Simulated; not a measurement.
Input file:

```
crystal:
  lattice:
    - [2.8858438135, 0.0, 0.0]
    - [-1.4429219067, 2.4992140538, 0.0]
    - [0.0, 0.0, 2.85608]
  atoms:
    - { symbol: Mo, position: [0.0, 0.0, 0.0] }
    - { symbol: "N", position: [0.66666667, 0.33333333, 0.5] }
basis:
  ecutwfc: 500
kpoints:
  mp_grid: { grid: [18, 18, 14] }
hamiltonian:
  xc: r2scan
scf:
  occupations: { method: gaussian, width: 0.1 }
output:
  forces: true
  stress: true
  eigenvalues: true
  write_density: true
  write_potential: true
  elf: true
  volumetric_format: npy
relax:
  adjacent_minimum: "off"
  f_tol: 0.005
  max_steps: 80
  cell: { stress_tol: 0.05 }
```

Run with:

```sh
dft run input.yaml --threads 1 --pin off --max-ram 2560MiB --backend cpu --events-out ev --progress --plain --runs-dir out
```

Below, planes, directions and counts refer to the conventional cell (a = 2.86 Å, b = 2.86 Å, c = 2.84 Å, α = 90.00°, β = 90.00°, γ = 120.00°).

The fields are those of the relaxed geometry.

Space group P-6m2; a structure from a database of computed crystals, not necessarily the ambient phase; computed without spin polarisation.

Computed with DFT r2SCAN, scalar-relativistic, plane waves, PAW.

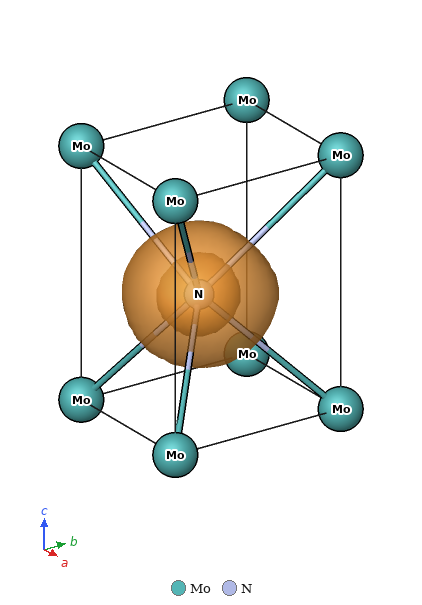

MoN. Isosurface of the electron localisation function at 0.7 (orange), seen slightly off an axis. Core shells and regions of very low density are left out. Sticks mark near contacts.

Core electrons are frozen (PAW), and the valence fields are smoothed inside the atomic spheres.

Identify the bonds, lone pairs and shells in this picture.

The ELF exceeds this value in one region wrapped around N (its valence shell), counted in one cell of 2 atoms. Any copies at cell faces, edges or corners count once.

Values along the shortest contacts:
Mo–N (2.18 Å): the ELF peaks at about 0.80 in the valence shell of N, 0.6 Å from its nucleus, and is about 0.20 at the midpoint.

Time and hardware: the r2SCAN cell relaxation behind this (2 atoms in its input) needed 85 s of wall time on one thread of Intel Xeon Platinum 8488C (Sapphire Rapids). The host was shared, and the program was a development build.
